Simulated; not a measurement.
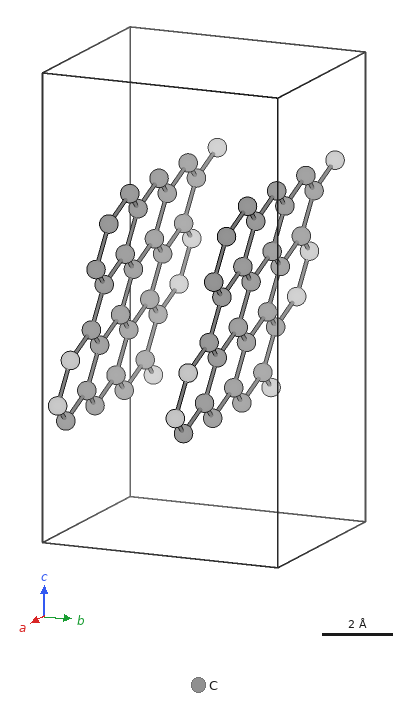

**Figure 1.** The starting structure (ball-and-stick view of the 3 × 1 repeat of the cell, with the vacuum cut short, seen slightly off an axis; neighbours outside the cell are drawn fainter). An atom can appear more than once, as a periodic image. Near neighbours in the periodic cell (some may lie outside the picture): C has 2 C at 1.42 Å; C has 3 C at 1.42 Å.

**Run report: C, geometry relaxation (part 1 of 3)**

C (slab, 16 atoms in the cell), computed with DFT PBEsol, scalar-relativistic, plane waves, PAW, no spin polarisation.

The structure derives from an entry of the Crystallography Open Database. The input holds or restrains some coordinates. Forces given for the steps count only the free coordinates. It belongs to a series of runs on one base structure; here: lower part held, upper part relaxed from the bulk's places.

## Output
```
Engine: dft, x86_64-unknown-linux-gnu
Pseudopotentials: kind: paw
Pseudopotential: C, paw, valence charge 4, recommended cutoff 420 eV (normal), C.paw
Functional definition: PBEsol
  exchange = pbesol_x
  correlation = pbesol_c
Crystal: 16 atoms, lattice volume = 412.241 Å³
Basis set: ecut = 420 eV, 7977 PW (Γ), exchange–correlation on 36×108×300 points (8 copies of the dense FFT grid, shifted against one another)
Bands: 48, of which v1, the nominal top of the filled ones, is band 32 counted from 1 (31 counted from 0)
Symmetry: 2 space group operations
k-points: 23 of 44 (time reversal used)
Non-local potential: C, projectors of the file, l = 0: 2, l = 1: 2, l = 2: 1
PAW form: soft (Blöchl's): semilocal exchange-correlation on the pseudo side does not see the compensation charge
PAW frozen core: C, regenerated for the run's functional, and the local potential with it (the file was generated under x = pbe(κ = 0.804, μ = 0.2195149727645171), c = pbe(β = 0.06672455060314922))
PAW one-centre angular grid: C, 110 points (default); XC on 64 Gauss nodes
Initial density: superposition of atomic densities (neutral atoms: chi_scale 0, normalization atom), corrected by the library's trained network
Initial wavefunctions: pseudopotential atomic-orbital guess
Functional: x = pbesol(κ = 0.804, μ = 0.12345679012345678), c = pbesol(β = 0.046)
SCF iter   1: F=—  HF=-3933.201325 eV  |F-HF|=—  |Δ(HF+E_count)|=         —  Δρ=1.78e-2  dr2=8.81e-1  ethr=1.77e-3  p=0.000 e·Å  D=5.12e-12 V/Å  ΔV_dip=-0.00 eV  dr2_dipole=8.11e-8  V_vac-E_F(+/−)=7.49/7.49 eV  ⟨swp⟩=13.0  Hψ=7645  notcnv=0  defer=113
efield: sawtooth ramp at fractional position 0.9800 (placed from the atoms, in the widest stretch of the axis that holds none; the zero of the levels goes with the place), width 0.0400; the density the first Hamiltonian is built on has a dipole p = 0.000 e·Å; the dipole correction subtracts the counter field D = 5.12e-12 V/Å, which shifts the + side's vacuum level by -0.00 eV against the − side's; the planar-averaged density in the ramp window peaks in size at 1.2e-4 e/Å³
preconditioner: auto → LDOS  [metal: Δε(μ)=0.006 eV  Ē_g=13.531 eV  σ=0.050 eV  W_gap=0.06  n_scr=52 (ndim 8)  ℏωp=14.6 eV  f_vac=0.549  D(μ)=16.58/eV (n_scr^D=116)  β→1.0]
SCF iter   2: F=—  HF=-3933.083820 eV  |F-HF|=—  |Δ(HF+E_count)|=   1.18e-1  Δρ=1.02e-2  dr2=6.88e-1  ethr=1.38e-3  p=0.000 e·Å  D=2.04e-4 V/Å  ΔV_dip=-0.00 eV  dr2_dipole=5.10e-4  V_vac-E_F(+/−)=7.09/7.09 eV  ⟨swp⟩=2.2  Hψ=1911  notcnv=0  defer=218
SCF iter   3: F=—  HF=-3933.020676 eV  |F-HF|=—  |Δ(HF+E_count)|=   6.31e-2  Δρ=7.27e-3  dr2=4.07e-1  ethr=1.07e-3  p=0.000 e·Å  D=3.79e-5 V/Å  ΔV_dip=-0.00 eV  dr2_dipole=8.69e-6  V_vac-E_F(+/−)=6.93/6.93 eV  ⟨swp⟩=3.0  Hψ=1645  notcnv=0  defer=218
SCF iter   4: F=—  HF=-3932.999918 eV  |F-HF|=—  |Δ(HF+E_count)|=   2.08e-2  Δρ=4.18e-3  dr2=1.28e-1  ethr=6.36e-4  p=0.000 e·Å  D=6.75e-5 V/Å  ΔV_dip=-0.00 eV  dr2_dipole=1.17e-3  V_vac-E_F(+/−)=6.68/6.68 eV  ⟨swp⟩=1.7  Hψ=933  notcnv=0  defer=218
SCF iter   5: F=—  HF=-3932.987659 eV  |F-HF|=—  |Δ(HF+E_count)|=   1.23e-2  Δρ=1.65e-3  dr2=2.96e-2  ethr=2.00e-4  p=0.000 e·Å  D=1.48e-4 V/Å  ΔV_dip=-0.00 eV  dr2_dipole=2.42e-4  V_vac-E_F(+/−)=6.54/6.54 eV  ⟨swp⟩=2.7  Hψ=1636  notcnv=0  defer=218
SCF iter   6: F=—  HF=-3932.985545 eV  |F-HF|=—  |Δ(HF+E_count)|=   2.11e-3  Δρ=7.45e-4  dr2=8.22e-3  ethr=4.63e-5  p=0.000 e·Å  D=1.35e-4 V/Å  ΔV_dip=-0.00 eV  dr2_dipole=1.87e-5  V_vac-E_F(+/−)=6.55/6.55 eV  ⟨swp⟩=1.1  Hψ=1191  notcnv=0  defer=218
SCF iter   7: F=—  HF=-3932.984906 eV  |F-HF|=—  |Δ(HF+E_count)|=   6.40e-4  Δρ=4.69e-4  dr2=1.47e-3  ethr=1.28e-5  p=0.000 e·Å  D=7.06e-5 V/Å  ΔV_dip=-0.00 eV  dr2_dipole=6.24e-6  V_vac-E_F(+/−)=6.60/6.60 eV  ⟨swp⟩=2.0  Hψ=966  notcnv=0  defer=218
SCF iter   8: F=—  HF=-3932.984725 eV  |F-HF|=—  |Δ(HF+E_count)|=   1.81e-4  Δρ=1.10e-4  dr2=7.18e-5  ethr=2.30e-6  p=0.000 e·Å  D=3.57e-5 V/Å  ΔV_dip=-0.00 eV  dr2_dipole=1.81e-6  V_vac-E_F(+/−)=6.65/6.65 eV  ⟨swp⟩=2.5  Hψ=1300  notcnv=0  defer=218
iter 9 did not close the SCF: its close was put off until two iterations running show no level that it waits for move by more than its bar (scf_convergence_deferred on its scf_iter line)
SCF iter   9: F=-3932.984767 eV  HF=-3932.984756 eV  |F-HF|=1.08e-5  |Δ(HF+E_count)|=   3.11e-5  Δρ=3.65e-5  dr2=5.58e-6  ethr=1.56e-8  p=0.000 e·Å  D=1.72e-5 V/Å  ΔV_dip=-0.00 eV  dr2_dipole=1.07e-8  V_vac-E_F(+/−)=6.66/6.66 eV  ⟨swp⟩=30.9  Hψ=12879  notcnv=0
iter 10 did not close the SCF: its close was put off until two iterations running show no level that it waits for move by more than its bar (scf_convergence_deferred on its scf_iter line)
SCF iter  10: F=-3932.984768 eV  HF=-3932.984765 eV  |F-HF|=2.52e-6  |Δ(HF+E_count)|=   9.30e-6  Δρ=1.54e-5  dr2=8.53e-7  ethr=8.72e-9  p=0.000 e·Å  D=1.28e-5 V/Å  ΔV_dip=-0.00 eV  dr2_dipole=2.02e-8  V_vac-E_F(+/−)=6.66/6.66 eV  ⟨swp⟩=16.1  Hψ=9223  notcnv=0
SCF iter  11: F=-3932.984768 eV  HF=-3932.984767 eV  |F-HF|=8.68e-7  |Δ(HF+E_count)|=   1.73e-6  Δρ=7.75e-6  dr2=3.32e-7  ethr=1.33e-9  p=0.000 e·Å  D=9.28e-6 V/Å  ΔV_dip=-0.00 eV  dr2_dipole=9.21e-8  V_vac-E_F(+/−)=6.66/6.66 eV  ⟨swp⟩=14.0  Hψ=8352  notcnv=0
SCF 1 converged in 11 iterations: F = -3932.984768 eV  dr2 = 3.32e-7
  greatest PAW one-centre occupation: 0.695 electrons in one spin orbital (limit 2), on the C atom at site 15 (counted from 0), in its partial waves of l = 0
relax step   1: F+E_penalty+E_count = -3932.98476768 eV  Δ(F+E_penalty+E_count) = +0.000e0 eV  max|allowed force component| = 2.816e0 eV/Å  Δτ_max = 0.0000 Å  (11 SCF iters, dr2 threshold 1.00e-5 eV, accepted)
Initial density: handed on by an earlier stage of this run
Initial wavefunctions: those handed on with the density
SCF iter   1: F=—  HF=-3933.149318 eV  |F-HF|=—  |Δ(HF+E_count)|=         —  Δρ=7.57e-3  dr2=2.13e0  ethr=3.10e-3  p=0.000 e·Å  D=9.29e-6 V/Å  ΔV_dip=-0.00 eV  dr2_dipole=1.17e0  V_vac-E_F(+/−)=6.64/6.64 eV  ⟨swp⟩=2.0  Hψ=1596  notcnv=0  defer=217
efield: sawtooth ramp at fractional position 0.9800 (handed on by an earlier solve), width 0.0400; the density the first Hamiltonian is built on has a dipole p = 0.000 e·Å; the dipole correction subtracts the counter field D = 9.29e-6 V/Å, which shifts the + side's vacuum level by -0.00 eV against the − side's; the planar-averaged density in the ramp window peaks in size at 1.8e-7 e/Å³
preconditioner: auto → LDOS  [metal: Δε(μ)=0.007 eV  Ē_g=13.557 eV  σ=0.050 eV  W_gap=0.08  n_scr=52 (ndim 8)  ℏωp=14.6 eV  f_vac=0.557  D(μ)=16.60/eV (n_scr^D=116)  β→1.0]
SCF iter   2: F=—  HF=-3933.121468 eV  |F-HF|=—  |Δ(HF+E_count)|=   2.78e-2  Δρ=2.38e-3  dr2=4.81e-2  ethr=3.10e-3  p=0.016 e·Å  D=7.07e-3 V/Å  ΔV_dip=-0.15 eV  dr2_dipole=1.79e-2  V_vac-E_F(+/−)=6.51/6.67 eV  ⟨swp⟩=1.0  Hψ=1289  notcnv=0  defer=217
SCF iter   3: F=—  HF=-3933.123311 eV  |F-HF|=—  |Δ(HF+E_count)|=   1.84e-3  Δρ=1.63e-3  dr2=4.13e-2  ethr=7.52e-5  p=0.018 e·Å  D=8.07e-3 V/Å  ΔV_dip=-0.18 eV  dr2_dipole=1.91e-2  V_vac-E_F(+/−)=6.50/6.68 eV  ⟨swp⟩=2.0  Hψ=1549  notcnv=0  defer=222
SCF iter   4: F=—  HF=-3933.122311 eV  |F-HF|=—  |Δ(HF+E_count)|=   1.00e-3  Δρ=4.48e-4  dr2=2.88e-3  ethr=6.46e-5  p=0.018 e·Å  D=7.99e-3 V/Å  ΔV_dip=-0.17 eV  dr2_dipole=1.11e-3  V_vac-E_F(+/−)=6.50/6.67 eV  ⟨swp⟩=1.0  Hψ=882  notcnv=0  defer=222
SCF iter   5: F=—  HF=-3933.122495 eV  |F-HF|=—  |Δ(HF+E_count)|=   1.84e-4  Δρ=2.28e-4  dr2=3.26e-4  ethr=4.50e-6  p=0.019 e·Å  D=8.44e-3 V/Å  ΔV_dip=-0.18 eV  dr2_dipole=2.81e-5  V_vac-E_F(+/−)=6.48/6.67 eV  ⟨swp⟩=1.1  Hψ=884  notcnv=0  defer=222
SCF iter   6: F=—  HF=-3933.122485 eV  |F-HF|=—  |Δ(HF+E_count)|=   9.90e-6  Δρ=1.14e-4  dr2=8.99e-5  ethr=1.56e-7  p=0.020 e·Å  D=8.94e-3 V/Å  ΔV_dip=-0.20 eV  dr2_dipole=8.04e-6  V_vac-E_F(+/−)=6.47/6.67 eV  ⟨swp⟩=25.2  Hψ=12144  notcnv=0
SCF iter   7: F=-3933.122434 eV  HF=-3933.122500 eV  |F-HF|=6.66e-5  |Δ(HF+E_count)|=   1.52e-5  Δρ=6.95e-5  dr2=5.56e-5  ethr=1.40e-7  p=0.021 e·Å  D=9.23e-3 V/Å  ΔV_dip=-0.20 eV  dr2_dipole=2.16e-5  V_vac-E_F(+/−)=6.46/6.66 eV  ⟨swp⟩=20.5  Hψ=10859  notcnv=0
SCF 2 converged in 7 iterations: F = -3933.122434 eV  dr2 = 5.56e-5
  Residual-converged pass: ⟨swp⟩=1.0  Hψ=1196  notcnv=0  max |occ|·‖R‖ = 7.0e-9 eV (tolerance 1.0e-8 eV)  dr2=5.56e-5  dr2_onsite=2.60e-7  max |Δocc| = 3.3e-10
  greatest PAW one-centre occupation: 0.698 electrons in one spin orbital (limit 2), on the C atom at site 15 (counted from 0), in its partial waves of l = 0
relax step   2: F+E_penalty+E_count = -3933.12243350 eV  Δ(F+E_penalty+E_count) = -1.377e-1 eV  max|allowed force component| = 1.841e0 eV/Å  Δτ_max = 0.0254 Å  (7 SCF iters, dr2 threshold 1.00e-4 eV, accepted)
SCF iter   1: F=—  HF=-3933.398928 eV  |F-HF|=—  |Δ(HF+E_count)|=         —  Δρ=1.41e-2  dr2=3.28e0  ethr=3.10e-3  p=0.021 e·Å  D=9.23e-3 V/Å  ΔV_dip=-0.20 eV  dr2_dipole=1.59e0  V_vac-E_F(+/−)=6.43/6.64 eV  ⟨swp⟩=4.0  Hψ=2767  notcnv=0  defer=194
efield: sawtooth ramp at fractional position 0.9800 (handed on by an earlier solve), width 0.0400; the density the first Hamiltonian is built on has a dipole p = 0.021 e·Å; the dipole correction subtracts the counter field D = 9.23e-3 V/Å, which shifts the + side's vacuum level by -0.20 eV against the − side's; the planar-averaged density in the ramp window peaks in size at 2.9e-7 e/Å³
preconditioner: auto → LDOS  [metal: Δε(μ)=0.002 eV  Ē_g=13.626 eV  σ=0.050 eV  W_gap=0.02  n_scr=52 (ndim 8)  ℏωp=14.6 eV  f_vac=0.557  D(μ)=13.84/eV (n_scr^D=78)  β→1.0]
SCF iter   2: F=—  HF=-3933.304083 eV  |F-HF|=—  |Δ(HF+E_count)|=   9.48e-2  Δρ=8.28e-3  dr2=3.61e-1  ethr=3.10e-3  p=0.046 e·Å  D=2.03e-2 V/Å  ΔV_dip=-0.44 eV  dr2_dipole=6.74e-2  V_vac-E_F(+/−)=6.20/6.65 eV  ⟨swp⟩=2.4  Hψ=1800  notcnv=0  defer=214
SCF iter   3: F=—  HF=-3933.249919 eV  |F-HF|=—  |Δ(HF+E_count)|=   5.42e-2  Δρ=4.24e-3  dr2=5.96e-2  ethr=5.63e-4  p=0.052 e·Å  D=2.30e-2 V/Å  ΔV_dip=-0.50 eV  dr2_dipole=1.94e-5  V_vac-E_F(+/−)=6.15/6.66 eV  ⟨swp⟩=2.3  Hψ=1578  notcnv=0  defer=214
SCF iter   4: F=—  HF=-3933.237988 eV  |F-HF|=—  |Δ(HF+E_count)|=   1.19e-2  Δρ=8.92e-4  dr2=8.91e-3  ethr=9.32e-5  p=0.054 e·Å  D=2.38e-2 V/Å  ΔV_dip=-0.52 eV  dr2_dipole=7.75e-4  V_vac-E_F(+/−)=6.13/6.65 eV  ⟨swp⟩=2.0  Hψ=1613  notcnv=0  defer=214
SCF iter   5: F=—  HF=-3933.238526 eV  |F-HF|=—  |Δ(HF+E_count)|=   5.38e-4  Δρ=5.72e-4  dr2=3.98e-3  ethr=1.39e-5  p=0.056 e·Å  D=2.44e-2 V/Å  ΔV_dip=-0.53 eV  dr2_dipole=1.65e-5  V_vac-E_F(+/−)=6.12/6.65 eV  ⟨swp⟩=1.3  Hψ=898  notcnv=0  defer=214
SCF iter   6: F=—  HF=-3933.238316 eV  |F-HF|=—  |Δ(HF+E_count)|=   2.10e-4  Δρ=2.66e-4  dr2=8.25e-4  ethr=6.21e-6  p=0.059 e·Å  D=2.61e-2 V/Å  ΔV_dip=-0.57 eV  dr2_dipole=7.20e-5  V_vac-E_F(+/−)=6.07/6.64 eV  ⟨swp⟩=1.4  Hψ=901  notcnv=0  defer=214
SCF iter   7: F=—  HF=-3933.238324 eV  |F-HF|=—  |Δ(HF+E_count)|=   7.79e-6  Δρ=1.75e-4  dr2=3.20e-4  ethr=1.29e-6  p=0.061 e·Å  D=2.67e-2 V/Å  ΔV_dip=-0.58 eV  dr2_dipole=8.99e-5  V_vac-E_F(+/−)=6.06/6.64 eV  ⟨swp⟩=1.8  Hψ=1244  notcnv=0  defer=214
SCF iter   8: F=-3933.238233 eV  HF=-3933.238321 eV  |F-HF|=8.85e-5  |Δ(HF+E_count)|=   2.58e-6  Δρ=8.00e-5  dr2=7.44e-5  ethr=1.56e-7  p=0.061 e·Å  D=2.67e-2 V/Å  ΔV_dip=-0.58 eV  dr2_dipole=3.06e-5  V_vac-E_F(+/−)=6.05/6.64 eV  ⟨swp⟩=25.7  Hψ=12176  notcnv=0
SCF 3 converged in 8 iterations: F = -3933.238233 eV  dr2 = 7.44e-5
  greatest PAW one-centre occupation: 0.704 electrons in one spin orbital (limit 2), on the C atom at site 15 (counted from 0), in its partial waves of l = 0
relax step   3: F+E_penalty+E_count = -3933.23823263 eV  Δ(F+E_penalty+E_count) = -1.158e-1 eV  max|allowed force component| = 2.514e-1 eV/Å  Δτ_max = 0.1053 Å  (8 SCF iters, dr2 threshold 1.00e-4 eV, accepted)
iter 1 solved again at ethr=1.68e-4 eV; its pass at ethr=3.10e-3 eV (dr2=1.08e-1 eV) is discarded
SCF iter   1: F=—  HF=-3933.268618 eV  |F-HF|=—  |Δ(HF+E_count)|=         —  Δρ=5.91e-3  dr2=1.16e-1  ethr=1.68e-4  p=0.061 e·Å  D=2.67e-2 V/Å  ΔV_dip=-0.58 eV  dr2_dipole=1.28e-2  V_vac-E_F(+/−)=6.06/6.64 eV  ⟨swp⟩=1.0  Hψ=3530  notcnv=0  defer=210
efield: sawtooth ramp at fractional position 0.9800 (handed on by an earlier solve), width 0.0400; the density the first Hamiltonian is built on has a dipole p = 0.061 e·Å; the dipole correction subtracts the counter field D = 2.67e-2 V/Å, which shifts the + side's vacuum level by -0.58 eV against the − side's; the planar-averaged density in the ramp window peaks in size at 4.7e-7 e/Å³
preconditioner: auto → LDOS  [metal: Δε(μ)=0.015 eV  Ē_g=13.557 eV  σ=0.050 eV  W_gap=0.16  n_scr=52 (ndim 8)  ℏωp=14.6 eV  f_vac=0.559  D(μ)=17.11/eV (n_scr^D=132)  β→1.0]
SCF iter   2: F=—  HF=-3933.256215 eV  |F-HF|=—  |Δ(HF+E_count)|=   1.24e-2  Δρ=4.20e-3  dr2=6.33e-2  ethr=1.68e-4  p=0.063 e·Å  D=2.75e-2 V/Å  ΔV_dip=-0.60 eV  dr2_dipole=3.73e-5  V_vac-E_F(+/−)=6.03/6.63 eV  ⟨swp⟩=2.5  Hψ=1688  notcnv=0  defer=210
SCF iter   3: F=—  HF=-3933.240218 eV  |F-HF|=—  |Δ(HF+E_count)|=   1.60e-2  Δρ=6.07e-4  dr2=1.56e-3  ethr=9.90e-5  p=0.062 e·Å  D=2.73e-2 V/Å  ΔV_dip=-0.60 eV  dr2_dipole=5.66e-5  V_vac-E_F(+/−)=6.04/6.64 eV  ⟨swp⟩=2.2  Hψ=1485  notcnv=0  defer=210
SCF iter   4: F=—  HF=-3933.240198 eV  |F-HF|=—  |Δ(HF+E_count)|=   1.95e-5  Δρ=3.44e-4  dr2=1.24e-3  ethr=2.43e-6  p=0.063 e·Å  D=2.75e-2 V/Å  ΔV_dip=-0.60 eV  dr2_dipole=3.73e-4  V_vac-E_F(+/−)=6.03/6.63 eV  ⟨swp⟩=2.3  Hψ=1333  notcnv=0  defer=210
SCF iter   5: F=—  HF=-3933.240161 eV  |F-HF|=—  |Δ(HF+E_count)|=   3.74e-5  Δρ=2.43e-4  dr2=8.16e-4  ethr=1.94e-6  p=0.063 e·Å  D=2.75e-2 V/Å  ΔV_dip=-0.60 eV  dr2_dipole=3.20e-4  V_vac-E_F(+/−)=6.03/6.63 eV  ⟨swp⟩=1.0  Hψ=894  notcnv=0  defer=210
SCF iter   6: F=—  HF=-3933.240135 eV  |F-HF|=—  |Δ(HF+E_count)|=   2.55e-5  Δρ=8.51e-5  dr2=2.70e-5  ethr=1.28e-6  p=0.063 e·Å  D=2.75e-2 V/Å  ΔV_dip=-0.60 eV  dr2_dipole=4.71e-7  V_vac-E_F(+/−)=6.03/6.63 eV  ⟨swp⟩=2.4  Hψ=1262  notcnv=0  defer=210
SCF iter   7: F=—  HF=-3933.240130 eV  |F-HF|=—  |Δ(HF+E_count)|=   5.37e-6  Δρ=3.43e-5  dr2=7.99e-6  ethr=4.22e-8  p=0.062 e·Å  D=2.74e-2 V/Å  ΔV_dip=-0.60 eV  dr2_dipole=1.70e-6  V_vac-E_F(+/−)=6.03/6.63 eV  ⟨swp⟩=2.0  Hψ=1479  notcnv=0  defer=210
iter 8 did not close the SCF: its close was put off until two iterations running show no level that it waits for move by more than its bar (scf_convergence_deferred on its scf_iter line)
SCF iter   8: F=-3933.240131 eV  HF=-3933.240132 eV  |F-HF|=1.08e-6  |Δ(HF+E_count)|=   1.81e-6  Δρ=1.94e-5  dr2=3.46e-6  ethr=6.17e-9  p=0.062 e·Å  D=2.73e-2 V/Å  ΔV_dip=-0.60 eV  dr2_dipole=5.22e-15  V_vac-E_F(+/−)=6.03/6.63 eV  ⟨swp⟩=23.1  Hψ=10587  notcnv=0
SCF iter   9: F=-3933.240132 eV  HF=-3933.240132 eV  |F-HF|=6.78e-7  |Δ(HF+E_count)|=   8.07e-7  Δρ=1.24e-5  dr2=1.66e-6  ethr=5.40e-9  p=0.062 e·Å  D=2.73e-2 V/Å  ΔV_dip=-0.59 eV  dr2_dipole=1.54e-8  V_vac-E_F(+/−)=6.03/6.63 eV  ⟨swp⟩=13.9  Hψ=8280  notcnv=0
SCF 4 converged in 9 iterations: F = -3933.240132 eV  dr2 = 1.66e-6
relax step   4: F+E_penalty+E_count = -3933.24013175 eV  Δ(F+E_penalty+E_count) = -1.899e-3 eV  max|allowed force component| = 9.301e-2 eV/Å  Δτ_max = 0.0554 Å  (9 SCF iters, dr2 threshold 3.95e-6 eV, accepted)
iter 1 solved again at ethr=4.63e-4 eV; its pass at ethr=3.10e-3 eV (dr2=2.96e-1 eV) is discarded
```

Cost: the PBEsol relaxation behind this (16 atoms in its input) took 3 min of wall time on 2 threads of Intel Xeon Platinum 8259CL (Skylake/Cascade Lake), with a peak memory of 0.84 GiB. Command: `dft run input.yaml --threads 2 --pin off --max-ram 5120MiB --backend cpu --events-out ev --progress --plain --runs-dir out`. The host was shared with other jobs. The program was a development build.
